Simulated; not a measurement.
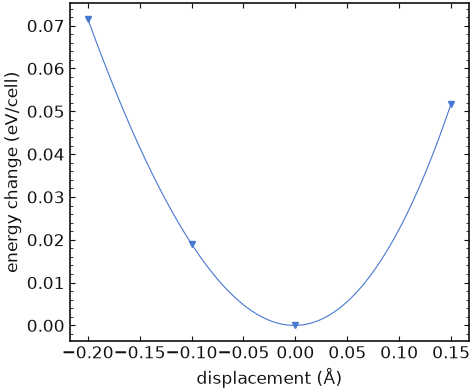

Plotted: energy change against displacement.

Computed with an electronic-structure code: one atom of a crystal moved along a line, all else fixed, by plane-wave density functional theory with PAW datasets, free energies less that of the undisturbed cell, pressure positive in compression; scalar-relativistic. Level: PBEsol, no spin polarisation.

### For which of these solids was it computed?
A. W, Fm-3m (No. 225), 16.7 Å³/atom, direction [0.57735, 0.57735, 0.57735], moved atom 1
B. GeSb₄Te₄, P-3m1 (No. 164), 29.8 Å³/atom, direction [0.0, -0.8213, 0.5705], moved atom 8
C. Cu, I4/mmm (No. 139), 11.5 Å³/atom, direction [0.0, 0.0, 1.0], moved atom 1

B, GeSb₄Te₄: energy change from 0.0000 eV/cell to 0.0716 eV/cell. The others give: Cu, energy change from 0.0000 eV/cell to 0.0374 eV/cell; W, energy change from 0.0000 eV/cell to 0.1707 eV/cell.

For Cu, limits of the calculation: reference crystal is not relaxed.

For W, limits of the calculation: reference crystal is not relaxed.

Run times: 21 of the runs behind this (PBEsol single point; inputs of 8 to 9 atoms) took 8.1 s to 1.7 min of wall time each (median 28 s), on 2 threads of various AMD EPYC, Arm Neoverse and Intel Xeon processors. The hosts were shared, so the times are rough. The program was a development build.
